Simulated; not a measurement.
The input:

```yaml
crystal:
  lattice:
    - [3.93597051, 0.0, 0.0]
    - [0.0, 3.93597051, 0.0]
    - [0.0, 0.0, 3.93597051]
  atoms:
    - { symbol: Rb, position: [0.0, 0.0, 0.0] }
    - { symbol: Cl, position: [0.5, 0.5, 0.5] }
hamiltonian:
  xc: r2scan
  pseudopotentials: { kind: paw }
kpoints:
  mp_grid: { grid: [7, 7, 7] }
  band_path:
    path:
      - [[0.0, 0.0, 0.0], [0.0, 0.5, 0.0], [0.5, 0.5, 0.0], [0.0, 0.0, 0.0], [0.5, 0.5, 0.5], [0.0, 0.5, 0.0]]
      - [[0.5, 0.5, 0.0], [0.5, 0.5, 0.5]]
    npoints: 14
scf:
  occupations: { method: fermi_dirac, width: 0.05 }
  n_extra_bands: 6
output:
  forces: true
  stress: true
  eigenvalues: true
  fatbands: false
  write_density: true
  write_potential: true
  elf: true
  volumetric_format: npy
```

System: CsCl-type RbCl, space group Pm-3m (No. 221), 2 atoms in the cell.

r2SCAN, built-in PAW, no spin polarisation, no spin-orbit coupling, 7×7×7 k mesh, 500 eV cutoff.

Predict the main features of the band structure. The path is Γ–X–M–Γ–R–X|M–R.

The bands leave a gap. The gap along this path is 5.75 eV and indirect, from the valence-band top at M to the conduction-band bottom at Γ; the smallest direct gap is 5.84 eV, at Γ. At Γ the top valence band lies only 0.09 eV lower. The top valence level at M is a single band, not degenerate (spin aside). The direct gaps are 6.85 eV at M, 5.84 eV at Γ and 8.38 eV at X.

The PAW data sets were made with another functional. LDA, GGA and most meta-GGA functionals understate gaps. The usual form of RbCl is rocksalt.

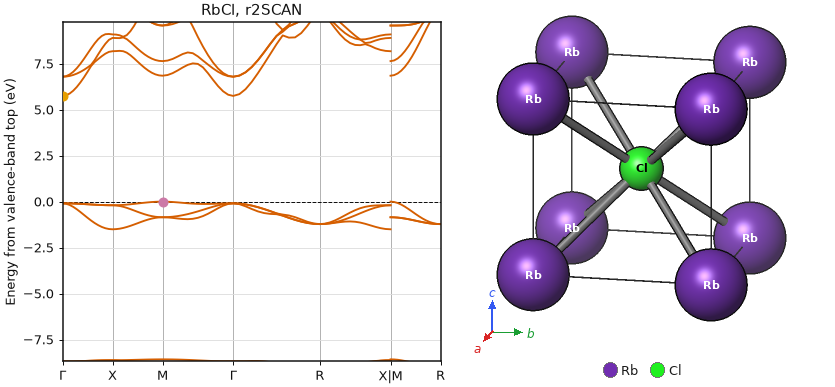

Band structure, beside the structure. Energies are counted from the top of the valence band.

Timing: the r2SCAN band structure behind this (2 atoms in its input) took 2.8 s of wall time on 2 threads of Arm Neoverse V2, with a peak memory of 0.4 GiB. Launch command: `dft run input.yaml --threads 2 --pin off --max-ram 5632MiB --backend cpu --events-out ev --progress --plain --runs-dir out`. The host was shared, so the time is rough. The program was a development build.
